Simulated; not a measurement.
# Geometry relaxation of NiSi (part 1 of 2)

System: NiSi (8 atoms in the cell).
Method: DFT, PBE, plane waves, PAW, no spin polarisation.

The structure derives from an entry of the Crystallography Open Database. Figures and captions count atoms from 1; the log counts them from 0 in places.

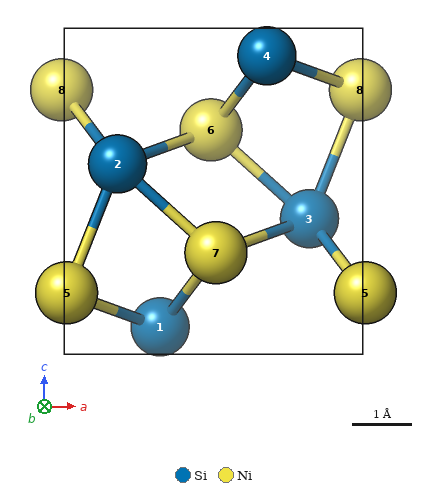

Fig. 1: The structure as given in the input (ball-and-stick view of the cell of the calculation, along the b axis; atoms are numbered from 1 in the order of the input).

Key numbers

```csv
quantity,value
outcome,converged
space group (tolerance 0.01 Å),Pnma (62)
electrons treated,88
free energy,−25906.1139 eV
Fermi energy,15.123 eV
gap on the k-point mesh,none (metallic)
pressure,5.42 GPa
final volume,94.84 Å³
largest force (length of the vector) at the end,0.005 eV/Å
final cell,"a = 5.104 Å, b = 3.350 Å, c = 5.547 Å, α = 90.00°, β = 90.00°, γ = 90.00°"
hardware,"2 threads of Intel Xeon (Sapphire Rapids), 64 GiB of memory available, shared host"
wall time,55 s (CPU time 1.8 min)
peak memory,0.77 GiB
```

Remarks

Settings noted for this run: basis.ecutrho_ratio set to 4. The run has no spin polarisation, so a magnetic state may lie lower. The cell is under a pressure of 5.4 GPa at this level, so it is not at its volume of zero pressure.

Input file
```yaml
crystal:
  lattice:
    - [5.1020213656, 0.0, 0.0]
    - [0.0, 3.341391803, 0.0]
    - [0.0, 0.0, 5.5629453088]
  atoms:
    - { symbol: Si, position: [0.3212470394, 0.75, 0.0840781295] }
    - { symbol: Si, position: [0.1787529606, 0.25, 0.5840781295] }
    - { symbol: Si, position: [0.8212470394, 0.75, 0.4159218705] }
    - { symbol: Si, position: [0.6787529606, 0.25, 0.9159218705] }
    - { symbol: Ni, position: [0.0082175806, 0.25, 0.1884869325] }
    - { symbol: Ni, position: [0.4917824194, 0.75, 0.6884869325] }
    - { symbol: Ni, position: [0.5082175806, 0.25, 0.3115130675] }
    - { symbol: Ni, position: [0.9917824194, 0.75, 0.8115130675] }
basis:
  ecutwfc: 420
  ecutrho_ratio: 4
kpoints:
  mp_grid: { grid: [8, 10, 6] }
hamiltonian:
  xc: pbe
scf:
  occupations: { method: gaussian, width: 0.1 }
output:
  forces: true
  eigenvalues: true
  stress: true
relax:
  adjacent_minimum: "off"
  f_tol: 0.01
  max_steps: 30
  cell: { stress_tol: 0.1, fix: [volume] }
```

Command:
```bash
dft run input.yaml --threads 2 --pin off --max-ram 5120MiB --backend cpu --events-out ev --progress --plain --runs-dir out
```

What the program printed
```
Engine: dft, x86_64-unknown-linux-gnu
Pseudopotentials: kind: paw
Pseudopotential: Si, paw, valence charge 4, recommended cutoff 420 eV (normal), Si.paw
Pseudopotential: Ni, paw, valence charge 18, recommended cutoff 420 eV (normal), Ni.paw
Functional definition: PBE
  parameter kappa = 0.804
  parameter beta = 0.06672455060314922
  exchange = pbe_x(kappa = kappa, mu = beta*pi^2/3)
  correlation = pbe_c(beta = beta)
Crystal: 8 atoms, lattice volume = 94.836 Å³
Basis set: ecut = 420 eV, 1865 PW (Γ), exchange–correlation on 72×48×80 points (8 copies of the dense FFT grid, shifted against one another)
Bands: 53, of which v1, the nominal top of the filled ones, is band 44 counted from 1 (43 counted from 0)
Symmetry: 8 space group operations
Space group: Pnma (ITA 62), of the structure as read, at distance tolerance 4.6e-5 Å
k-points: 120 of 480
Non-local potential: Si, projectors of the file, l = 0: 2, l = 1: 2, l = 2: 2
Non-local potential: Ni, projectors of the file, l = 0: 3, l = 1: 2, l = 2: 3, l = 3: 1
PAW form: soft (Blöchl's): semilocal exchange-correlation on the pseudo side does not see the compensation charge
PAW one-centre angular grid: Si, 110 points (default); XC on 64 Gauss nodes
PAW one-centre angular grid: Ni, 590 points (default); XC on 64 Gauss nodes
Initial density: superposition of atomic densities (neutral atoms: chi_scale 0, normalization atom), corrected by the library's trained network
Initial wavefunctions: pseudopotential atomic-orbital guess
Functional: x = pbe(κ = 0.804, μ = 0.2195149727645171), c = pbe(β = 0.06672455060314922)
SCF iter   1: F=—  HF=-25906.110801 eV  |F-HF|=—  |Δ(HF+E_count)|=         —  Δρ=3.70e-3  dr2=3.11e-3  ethr=1.77e-3  ⟨swp⟩=7.1  Hψ=24704  notcnv=0  defer=12
preconditioner: auto → Kerker (q_TF=auto, 2.694 Å⁻¹)  [metal: Δε(μ)=0.006 eV  Ē_g=7.205 eV  σ=0.100 eV  W_gap=0.03  n_scr=34 (ndim 8)  ℏωp=28.5 eV  f_vac=0.000  D(μ)=1.52/eV (n_scr^D=8)]
SCF iter   2: F=—  HF=-25906.110884 eV  |F-HF|=—  |Δ(HF+E_count)|=   8.35e-5  Δρ=2.07e-3  dr2=1.44e-3  ethr=3.53e-6  ⟨swp⟩=2.0  Hψ=12501  notcnv=0  defer=17
SCF iter   3: F=—  HF=-25906.110972 eV  |F-HF|=—  |Δ(HF+E_count)|=   8.74e-5  Δρ=7.01e-4  dr2=2.57e-4  ethr=1.64e-6  ⟨swp⟩=2.4  Hψ=8987  notcnv=0  defer=17
SCF iter   4: F=—  HF=-25906.110945 eV  |F-HF|=—  |Δ(HF+E_count)|=   2.64e-5  Δρ=1.84e-4  dr2=2.63e-5  ethr=2.92e-7  ⟨swp⟩=2.2  Hψ=9029  notcnv=0  defer=17
SCF iter   5: F=—  HF=-25906.110934 eV  |F-HF|=—  |Δ(HF+E_count)|=   1.10e-5  Δρ=6.98e-5  dr2=3.68e-6  ethr=2.99e-8  ⟨swp⟩=2.6  Hψ=9381  notcnv=0  defer=17
SCF iter   6: F=-25906.110934 eV  HF=-25906.110934 eV  |F-HF|=7.41e-9  |Δ(HF+E_count)|=   5.55e-7  Δρ=1.10e-5  dr2=8.49e-8  ethr=1.14e-10  ⟨swp⟩=8.6  Hψ=31554  notcnv=0
SCF 1 converged in 6 iterations: F = -25906.110934 eV  dr2 = 8.49e-8
  greatest PAW one-centre occupation: 1.000 electrons in one spin orbital (limit 2), on the Ni atom at site 7 (counted from 0), in its partial waves of l = 1
relax step   1: F+E_penalty+E_count = -25906.11093376 eV  Δ(F+E_penalty+E_count) = +0.000e0 eV  max|allowed force component| = 6.728e-2 eV/Å  Δτ_max = 0.0000 Å  P = +5.741 GPa  Ω = 94.836 Å³  fix = [volume]  reactions: volume +5.741 GPa  (6 SCF iters, dr2 threshold 1.00e-7 eV, accepted)
Basis set: ecut = 420 eV, 1873 PW (Γ), exchange–correlation on 72×48×80 points (8 copies of the dense FFT grid, shifted against one another)
Initial density: handed on by an earlier stage of this run
Initial wavefunctions: those handed on with the density
iter 1 solved again at ethr=5.74e-7 eV; its pass at ethr=3.10e-3 eV (dr2=5.05e-4 eV) is discarded
SCF iter   1: F=—  HF=-25906.113153 eV  |F-HF|=—  |Δ(HF+E_count)|=         —  Δρ=9.86e-4  dr2=4.64e-4  ethr=5.74e-7  ⟨swp⟩=2.0  Hψ=26810  notcnv=0
preconditioner: auto → Kerker (q_TF=auto, 2.694 Å⁻¹)  [metal: Δε(μ)=0.016 eV  Ē_g=7.201 eV  σ=0.100 eV  W_gap=0.09  n_scr=34 (ndim 8)  ℏωp=28.5 eV  f_vac=0.000  D(μ)=1.49/eV (n_scr^D=8)]
SCF iter   2: F=—  HF=-25906.113138 eV  |F-HF|=—  |Δ(HF+E_count)|=   1.41e-5  Δρ=5.01e-4  dr2=1.40e-4  ethr=5.28e-7  ⟨swp⟩=1.0  Hψ=6360  notcnv=0
SCF iter   3: F=—  HF=-25906.113108 eV  |F-HF|=—  |Δ(HF+E_count)|=   3.06e-5  Δρ=1.50e-4  dr2=1.88e-5  ethr=1.59e-7  ⟨swp⟩=2.2  Hψ=9500  notcnv=0
SCF iter   4: F=—  HF=-25906.113104 eV  |F-HF|=—  |Δ(HF+E_count)|=   3.99e-6  Δρ=4.37e-5  dr2=9.80e-7  ethr=2.13e-8  ⟨swp⟩=2.1  Hψ=8913  notcnv=0
iter 5 did not close the SCF: its close was put off for the readings that it lacked (scf_convergence_deferred on its scf_iter line)
SCF iter   5: F=-25906.113104 eV  HF=-25906.113104 eV  |F-HF|=1.11e-8  |Δ(HF+E_count)|=   1.44e-7  Δρ=6.41e-6  dr2=3.11e-8  ethr=1.11e-9  ⟨swp⟩=2.1  Hψ=9695  notcnv=0
SCF iter   6: F=-25906.113104 eV  HF=-25906.113104 eV  |F-HF|=2.56e-9  |Δ(HF+E_count)|=   1.77e-9  Δρ=2.34e-6  dr2=5.03e-9  ethr=3.53e-11  ⟨swp⟩=2.0  Hψ=19900  notcnv=0
SCF 2 converged in 6 iterations: F = -25906.113104 eV  dr2 = 5.03e-9
  greatest PAW one-centre occupation: 1.000 electrons in one spin orbital (limit 2), on the Ni atom at site 6 (counted from 0), in its partial waves of l = 1
relax step   2: F+E_penalty+E_count = -25906.11310366 eV  Δ(F+E_penalty+E_count) = -2.170e-3 eV  max|allowed force component| = 2.872e-2 eV/Å  Δτ_max = 0.0055 Å  P = +5.580 GPa  Ω = 94.836 Å³  fix = [volume]  reactions: volume +5.580 GPa  (6 SCF iters, dr2 threshold 2.83e-7 eV, accepted)
iter 1 solved again at ethr=5.48e-7 eV; its pass at ethr=3.10e-3 eV (dr2=4.82e-4 eV) is discarded
SCF iter   1: F=—  HF=-25906.113911 eV  |F-HF|=—  |Δ(HF+E_count)|=         —  Δρ=9.88e-4  dr2=4.41e-4  ethr=5.48e-7  ⟨swp⟩=2.0  Hψ=26878  notcnv=0
preconditioner: auto → Kerker (q_TF=auto, 2.694 Å⁻¹)  [metal: Δε(μ)=0.036 eV  Ē_g=7.195 eV  σ=0.100 eV  W_gap=0.20  n_scr=34 (ndim 8)  ℏωp=28.5 eV  f_vac=0.000  D(μ)=1.49/eV (n_scr^D=8)]
SCF iter   2: F=—  HF=-25906.113903 eV  |F-HF|=—  |Δ(HF+E_count)|=   8.49e-6  Δρ=4.93e-4  dr2=1.24e-4  ethr=5.01e-7  ⟨swp⟩=1.0  Hψ=6360  notcnv=0
SCF iter   3: F=—  HF=-25906.113895 eV  |F-HF|=—  |Δ(HF+E_count)|=   7.36e-6  Δρ=1.55e-4  dr2=1.95e-5  ethr=1.41e-7  ⟨swp⟩=2.4  Hψ=9825  notcnv=0
SCF iter   4: F=—  HF=-25906.113869 eV  |F-HF|=—  |Δ(HF+E_count)|=   2.58e-5  Δρ=4.22e-5  dr2=9.65e-7  ethr=2.22e-8  ⟨swp⟩=2.1  Hψ=8816  notcnv=0
iter 5 did not close the SCF: its close was put off for the readings that it lacked (scf_convergence_deferred on its scf_iter line)
SCF iter   5: F=-25906.113869 eV  HF=-25906.113869 eV  |F-HF|=1.87e-8  |Δ(HF+E_count)|=   1.58e-7  Δρ=6.67e-6  dr2=3.58e-8  ethr=1.10e-9  ⟨swp⟩=2.3  Hψ=10311  notcnv=0
SCF iter   6: F=-25906.113869 eV  HF=-25906.113869 eV  |F-HF|=2.01e-9  |Δ(HF+E_count)|=   1.10e-9  Δρ=2.33e-6  dr2=4.87e-9  ethr=4.07e-11  ⟨swp⟩=2.6  Hψ=23604  notcnv=0
SCF 3 converged in 6 iterations: F = -25906.113869 eV  dr2 = 4.87e-9
relax step   3: F+E_penalty+E_count = -25906.11386929 eV  Δ(F+E_penalty+E_count) = -7.656e-4 eV  max|allowed force component| = 4.642e-3 eV/Å  Δτ_max = 0.0054 Å  P = +5.416 GPa  Ω = 94.836 Å³  fix = [volume]  reactions: volume +5.416 GPa  (6 SCF iters, dr2 threshold 5.15e-8 eV, accepted)
Initial wavefunctions: pseudopotential atomic-orbital guess (no wavefunctions were taken with the density)
iter 1 solved again at ethr=5.63e-7 eV; its pass at ethr=3.10e-3 eV (dr2=4.95e-4 eV) is discarded
SCF iter   1: F=—  HF=-25906.113748 eV  |F-HF|=—  |Δ(HF+E_count)|=         —  Δρ=2.21e-4  dr2=9.61e-7  ethr=5.63e-7  ⟨swp⟩=3.0  Hψ=38670  notcnv=0
eigensolver tolerance schedule: the retry pair's looser diagonalisation over-reported the residual by 514.49 of it (diagonalisation noise at 0.10 of the residual, at the tolerance the schedule requests for it); recorded, not acted on — ethr = c·dr2/N_el stays at c = 1.0e-1
preconditioner: auto → Kerker (q_TF=auto, 2.694 Å⁻¹)  [metal: Δε(μ)=0.037 eV  Ē_g=7.194 eV  σ=0.100 eV  W_gap=0.21  n_scr=34 (ndim 8)  ℏωp=28.5 eV  f_vac=0.000  D(μ)=1.49/eV (n_scr^D=8)]
SCF iter   2: F=—  HF=-25906.113832 eV  |F-HF|=—  |Δ(HF+E_count)|=   8.40e-5  Δρ=1.12e-4  dr2=2.47e-7  ethr=1.09e-9  ⟨swp⟩=2.0  Hψ=11274  notcnv=0
SCF iter   3: F=—  HF=-25906.113866 eV  |F-HF|=—  |Δ(HF+E_count)|=   3.38e-5  Δρ=2.81e-6  dr2=3.37e-9  ethr=2.81e-10  ⟨swp⟩=1.0  Hψ=6360  notcnv=0
iter 4 did not close the SCF: its close was put off for the readings that it lacked (scf_convergence_deferred on its scf_iter line)
SCF iter   4: F=-25906.113866 eV  HF=-25906.113866 eV  |F-HF|=3.27e-11  |Δ(HF+E_count)|=   3.73e-9  Δρ=4.11e-7  dr2=1.56e-10  ethr=3.83e-12  ⟨swp⟩=2.0  Hψ=11207  notcnv=0
iter 5 did not close the SCF: its close was put off for the readings that it lacked (scf_convergence_deferred on its scf_iter line)
SCF iter   5: F=-25906.113866 eV  HF=-25906.113866 eV  |F-HF|=2.18e-11  |Δ(HF+E_count)|=  1.09e-11  Δρ=2.53e-7  dr2=6.81e-11  ethr=1.00e-12  ⟨swp⟩=1.0  Hψ=6360  notcnv=0
iter 6 did not close the SCF: its close was put off for the readings that it lacked (scf_convergence_deferred on its scf_iter line)
SCF iter   6: F=-25906.113866 eV  HF=-25906.113866 eV  |F-HF|=1.09e-11  |Δ(HF+E_count)|=  7.28e-12  Δρ=4.28e-8  dr2=7.42e-13  ethr=1.00e-12  ⟨swp⟩=1.0  Hψ=6360  notcnv=0
iter 7 did not close the SCF: its close was put off for the readings that it lacked (scf_convergence_deferred on its scf_iter line)
SCF iter   7: F=-25906.113866 eV  HF=-25906.113866 eV  |F-HF|=3.64e-12  |Δ(HF+E_count)|=  7.28e-12  Δρ=2.98e-8  dr2=6.06e-13  ethr=1.00e-12  ⟨swp⟩=1.0  Hψ=6360  notcnv=0
SCF iter   8: F=-25906.113866 eV  HF=-25906.113866 eV  |F-HF|=3.64e-12  |Δ(HF+E_count)|=  1.09e-11  Δρ=1.10e-8  dr2=9.92e-14  ethr=1.00e-12  ⟨swp⟩=1.5  Hψ=13544  notcnv=0
SCF 4 converged in 8 iterations: F = -25906.113866 eV  dr2 = 9.92e-14
relax step   4: F+E_penalty+E_count = -25906.11386551 eV  Δ(F+E_penalty+E_count) = +3.784e-6 eV  max|allowed force component| = 4.656e-3 eV/Å  Δτ_max = 0.0000 Å  P = +5.416 GPa  Ω = 94.836 Å³  fix = [volume]  reactions: volume +5.416 GPa  stress off target by 2.32e-2 GPa on what of the cell is left free  SCF on the basis re-selected at this cell (its energy is not comparable with the rows above)  (8 SCF iters)
```

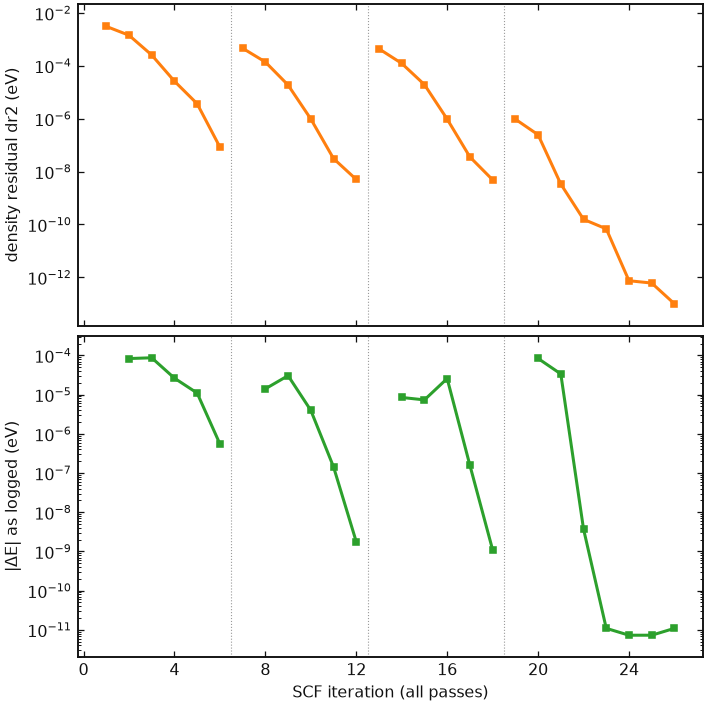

Fig. 2: Convergence of the self-consistent field: density residual dr2 and size of the energy change against the SCF iteration. The dotted lines part the SCF passes of the relaxation: geometry steps, rejected trials and re-solves on a re-selected basis. The passes take 6, 6, 6 and 8 iterations.
